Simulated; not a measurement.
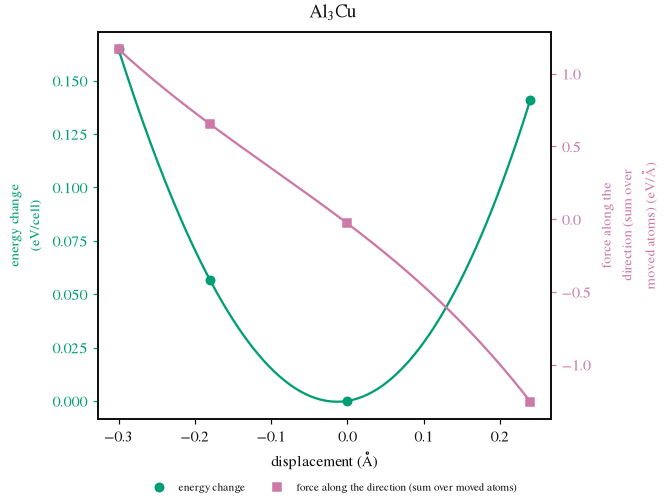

The figure shows the energy change and force along the direction (sum over moved atoms) against displacement for Al₃Cu, space group P4/mmm (No. 123).

The given structure:
```yaml
crystal:
  lattice:
    - [2.77968, 0.00000, 0.00000]
    - [0.00000, 2.77968, 0.00000]
    - [0.00000, 0.00000, 7.60296]
  atoms:
    - { symbol: Al, position: [0.00000, 0.00000, 0.50000] }
    - { symbol: Al, position: [0.50000, 0.50000, 0.22069] }
    - { symbol: Al, position: [0.50000, 0.50000, 0.77931] }
    - { symbol: Cu, position: [0.00000, 0.00000, 0.00000] }
```

How it was computed, with an electronic-structure code: one atom of a crystal moved along a line, all else fixed, by plane-wave density functional theory with PAW datasets, free energies less that of the undisturbed cell; scalar-relativistic. Level: PBEsol, no spin polarisation.

wave cutoff 420 eV; k mesh 18×18×6; occupations Gaussian; smearing width 0.15 eV; k shift (0, 0, 0) (mesh steps); start relaxed; moved atom 2; direction (−0.5378, −0.5378, −0.6493) (Cartesian unit vector).

Does the undistorted structure sit at the bottom of the curve?

Yes: the energy rises on both sides of the starting structure, which is therefore a minimum along this path.

What does the force along the direction (sum over moved atoms) do across the range?

It falls from 1.17 eV/Å at displacement −0.30 Å to −1.25 eV/Å at 0.24 Å, and changes sign near −0.01 Å.

The computed values:

```tsv
displacement (Å)	energy change (eV/cell)	force along the direction (sum over moved atoms) (eV/Å)
-0.30	0.1647	1.17
-0.18	0.0566	0.65
0.00	0.0000	-0.03
0.24	0.1410	-1.25
```

Cost: 4 of the runs behind this (PBEsol single point; inputs of 4 atoms) took 36 s to 2.1 min of wall time each, on 1 to 2 threads of AMD EPYC (Zen 3) or Arm Neoverse N1. Launch command of the longest: `dft run input.yaml --threads 1 --pin off --max-ram 2560MiB --backend cpu --events-out ev --progress --plain --runs-dir out`. The hosts were shared with other jobs. The program was a development build.
